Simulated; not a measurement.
**MoSe$_{2}$: band-structure calculation (part 2 of 2)**

The same run, continued: MoSe$_{2}$ (P6₃/mmc, 6 atoms in the cell); DFT HSE06, scalar-relativistic, plane waves, PAW, no spin polarisation; cutoff 420 eV, 9×9×2 k-mesh, Gaussian smearing of 0.02 eV. The structure derives from an entry of the Crystallography Open Database.

Geometry of the input (Å; fractional positions):
```
3.2767  0.0000  0.0000
-1.6384  2.8377  0.0000
0.0000  0.0000  12.7315
Mo 0.3333  0.6667  0.2500
Mo 0.6667  0.3333  0.7500
Se 0.3333  0.6667  0.6185
Se 0.6667  0.3333  0.1185
Se 0.3333  0.6667  0.8815
Se 0.6667  0.3333  0.3815
```

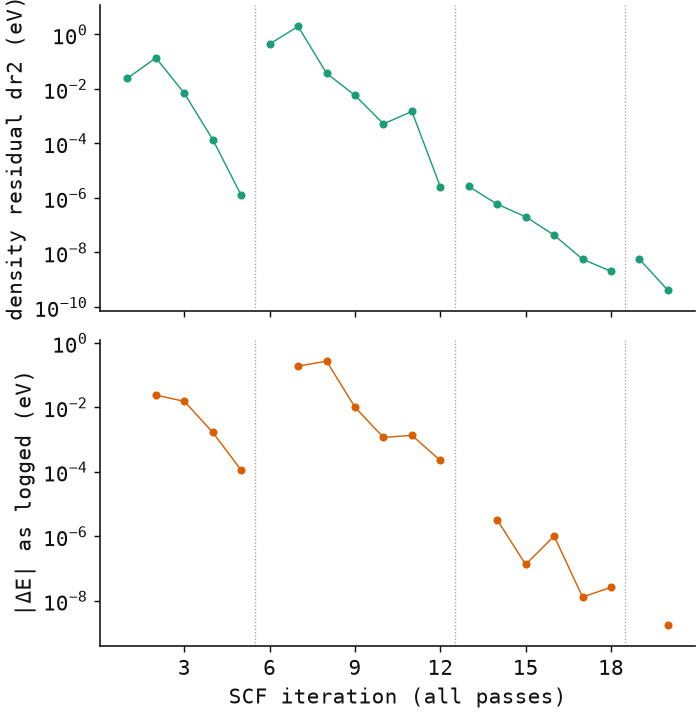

Convergence of the self-consistent field: density residual dr2 and size of the energy change against the SCF iteration. The run starts with a semilocal functional; after that each stretch between dotted lines is one SCF of the hybrid functional between two exact rebuilds of the exchange operator by the outer loop. Early passes are stopped at a loose threshold. The passes take 5, 7, 6 and 2 iterations.

```
hybrid outer 3: dexx = +1.133e-9 eV, tail = 1.19e-9 eV, Δε = 9.15e-5 eV (about 1.95e-5 eV left of the loop's levels), ΔF = 1.00e-4 eV/Å (tail 1.59e-4)
NSCF: frozen V_eff on 39 k-points
hybrid SCF converged: 3 outer / 15 inner (+5 warm-up), last move |dexx| = 1.13e-9 eV, tail = 1.19e-9 eV
Stability not checked: this state was not tested for a lower state beside it, because the functional holds exact exchange (a hybrid, or Hartree-Fock), whose exchange loop this test does not read (fock_operator; see scf.lower_state_search)
Free energy (F): -31802.217022 eV
Frozen-core exchange: fock
Harris-Foulkes:  -31802.217022 eV  (|F-HF|=1.53e-10)
Internal energy: -31802.217022 eV  (E = F + TS)
E sigma→0 (E₀):  -31802.217022 eV
Fermi energy:    13.167065 eV
--- Per-component energies (eV) ---
  E_band       = -1851.085240
  E_kinetic    = 1354.009896
  E_local      = -11435.260124  (includes V_loc(G=0)·N_el)
  E_nonlocal   = -2101.557202
  E_hartree    = 5421.721167
  E_xc         = -630.721803
  E_vxc        = -680.945631  (∫ρ·V_xc dr)
  E_exx        = -356.921554  (= α·E_x^exact, valence–valence)
  E_paw        = -13847.487990  (= ΣΔE_a)
  E_vpaw       = 883.070372  (= ΣTr[D̂ρ^β])
  E_aug_tail   = -0.002290  (compensation charges beyond the density's cutoff)
  E_ewald      = -10200.834714
  E_core_change = -5.162408  (= ΣΔE_core)
  E_smearing   = -0.000000  (= −TS)
  E_closure    = 0.000000  (closes the sum)
  Σ components = -31802.217022   (vs F -31802.217022, Δ=3.64e-12)
--- Forces (eV/Å), atoms counted from 1 ---
  atom   1  Mo    -0.00000000    -0.00000000     0.00000000
  atom   2  Mo    -0.00000000     0.00000000    -0.00000000
  atom   3  Se    -0.00000000    -0.00000000     0.56933329
  atom   4  Se    -0.00000000     0.00000000     0.56933329
  atom   5  Se     0.00000000    -0.00000000    -0.56933329
  atom   6  Se     0.00000000     0.00000000    -0.56933329
  max |Σ_I F_I| component: 2.22e-16 eV/Å
--- Stress (GPa, compression-positive) ---
       -0.381369       0.000000      -0.000000
       -0.000000      -0.381369       0.000000
       -0.000000       0.000000      -1.219573
  P = ⅓ Tr σ = -0.6608 GPa (-6.608 kbar)
--- Band table (eV; the first three rows and the last of 24) ---
  k-point 0: bands = ["-52.7393", "-52.7393", "-39.2413", "-39.2413", "-39.2412", "-39.2412", "-39.2410", "-39.2410", "-39.2410", "-39.2410", "-39.1987", "-39.1987", "-39.1982", "-39.1982", "-39.1976", "-39.1976", "-39.1971", "-39.1971", "-39.1828", "-39.1825", "-39.1807", "-39.1803", "-25.4982", "-25.4981", "-25.2611", "-25.2611", "-25.2610", "-25.2610", "-3.9519", "-3.5392", "-2.9229", "-2.3056", "5.0977", "6.5544", "8.5100", "9.6063", "9.6063", "9.6315", "9.6315", "10.7974", "10.7974", "10.8701", "10.8701", "11.1694", "11.6455", "12.4960", "15.6211", "15.6211", "15.7166", "15.7166", "15.7563", "15.7563", "16.0508", "16.0508", "18.7376", "19.1919"]
  k-point 1: bands = ["-52.7393", "-52.7393", "-39.2412", "-39.2412", "-39.2412", "-39.2412", "-39.2410", "-39.2410", "-39.2410", "-39.2410", "-39.1985", "-39.1985", "-39.1985", "-39.1985", "-39.1973", "-39.1973", "-39.1973", "-39.1973", "-39.1827", "-39.1827", "-39.1804", "-39.1804", "-25.4981", "-25.4981", "-25.2611", "-25.2611", "-25.2611", "-25.2611", "-3.7956", "-3.7956", "-2.5676", "-2.5676", "5.6686", "5.6686", "9.6186", "9.6186", "9.6186", "9.6186", "9.7670", "9.7670", "10.8339", "10.8339", "10.8339", "10.8339", "12.2924", "12.2924", "15.6363", "15.6363", "15.6363", "15.6363", "15.9354", "15.9354", "15.9354", "15.9354", "19.0022", "19.0022"]
  k-point 2: bands = ["-52.7356", "-52.7356", "-39.2412", "-39.2411", "-39.2411", "-39.2410", "-39.2407", "-39.2406", "-39.2405", "-39.2404", "-39.1988", "-39.1987", "-39.1983", "-39.1983", "-39.1980", "-39.1977", "-39.1975", "-39.1972", "-39.1825", "-39.1822", "-39.1803", "-39.1800", "-25.4897", "-25.4895", "-25.3023", "-25.3023", "-25.2705", "-25.2705", "-3.7564", "-3.3485", "-2.8036", "-2.2126", "5.3363", "6.7883", "8.3080", "9.1142", "9.1704", "9.7953", "9.8371", "10.0705", "10.4806", "10.5681", "10.7951", "11.2089", "11.7749", "12.1479", "15.2006", "15.2692", "15.3870", "15.4389", "15.4455", "15.7940", "15.8488", "16.0421", "19.6610", "20.0571"]
  k-point 23: bands = ["-52.7040", "-52.7040", "-39.2390", "-39.2390", "-39.2380", "-39.2380", "-39.2379", "-39.2379", "-39.2378", "-39.2378", "-39.2004", "-39.2004", "-39.1995", "-39.1995", "-39.1988", "-39.1988", "-39.1980", "-39.1980", "-39.1800", "-39.1800", "-39.1776", "-39.1776", "-25.5121", "-25.5121", "-25.4879", "-25.4879", "-25.4152", "-25.4152", "-1.3508", "-1.3508", "-1.2946", "-1.2946", "6.2791", "6.2791", "6.7528", "6.7528", "7.5375", "7.5375", "7.7708", "7.7708", "8.9545", "8.9545", "9.5023", "9.5023", "12.0603", "12.0603", "14.1256", "14.1256", "15.1910", "15.1910", "15.9166", "15.9166", "17.3129", "17.3129", "19.6110", "19.6110"]
--- Löwdin populations: 6 sites ---
  site symbol       q [e]
     0     Mo     13.7271
     1     Mo     13.7271
     2     Se     16.0438
     3     Se     16.0438
     4     Se     16.0438
     5     Se     16.0438
  spilling = 0.004030 (of n_electrons = 92.000000)
```

## File populations.tsv
```
# site	symbol	l	j	q
# orbitals = lowdin
# n_electrons = 92.000000
# spilling = 0.004030
0	Mo	0_4S	-	1.969973
0	Mo	0_5S	-	0.518540
0	Mo	1_4P	-	5.994383
0	Mo	2_4D	-	5.244198
1	Mo	0_4S	-	1.969973
1	Mo	0_5S	-	0.518540
1	Mo	1_4P	-	5.994383
1	Mo	2_4D	-	5.244198
2	Se	0_4S	-	1.804900
2	Se	1_4P	-	4.239026
2	Se	2_3D	-	9.999847
3	Se	0_4S	-	1.804900
3	Se	1_4P	-	4.239026
3	Se	2_3D	-	9.999847
4	Se	0_4S	-	1.804900
4	Se	1_4P	-	4.239026
4	Se	2_3D	-	9.999847
5	Se	0_4S	-	1.804900
5	Se	1_4P	-	4.239026
5	Se	2_3D	-	9.999847
```

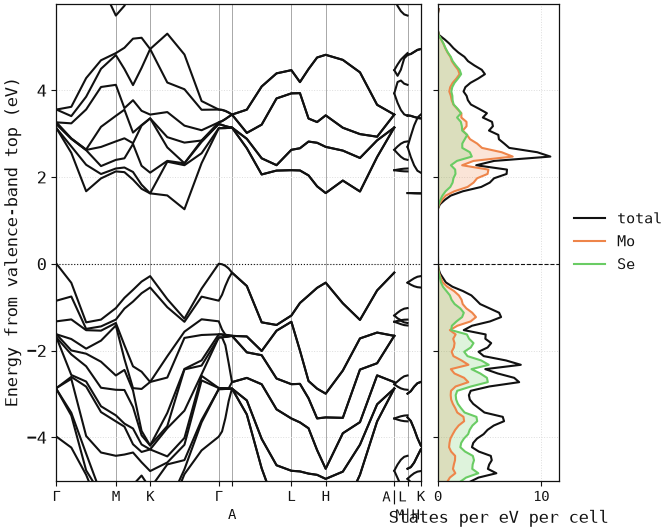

Band structure along Γ–M–K–Γ–A–L–H–A|L–M|H–K and density of states (projected on Löwdin-orthogonalised atomic shells), with energies from the valence-band top. There is a gap of 1.26 eV on this path, indirect, from Γ to between K and Γ.

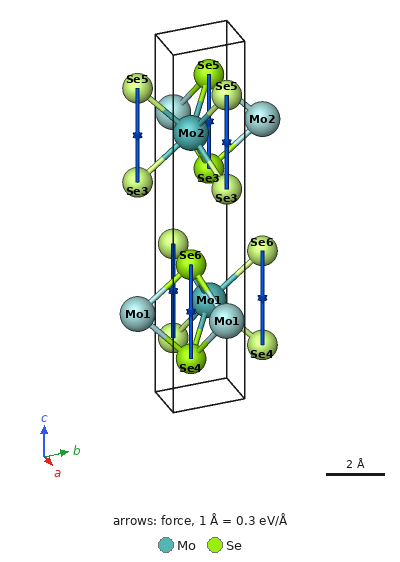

Forces on the atoms as blue arrows (ball-and-stick view of the cell of the calculation, seen slightly off an axis; neighbours outside the cell are drawn fainter; atoms are numbered from 1 in the order of the input). The largest act on all 4 Se atoms (0.57 eV/Å). The geometry is not a stationary point of this energy.

## Key numbers

| quantity | value |
| --- | --- |
| outcome | converged |
| space group (tolerance 0.01 Å) | P6₃/mmc (194) |
| electrons treated | 92 |
| free energy | −31802.2170 eV |
| Fermi energy | 13.167 eV |
| gap on the k-point mesh | 1.34 eV |
| gap on the band path | 1.26 eV |
| pressure | −0.66 GPa |
| largest force (length of the vector) | 0.569 eV/Å |
| wall time | 17 min (CPU time 65 min) |
| peak memory | 4.7 GiB |

## Notes

The program warns: the exchange loop's threshold is looser than advised for the stress; the SCF threshold is looser than advised for the printed stress.
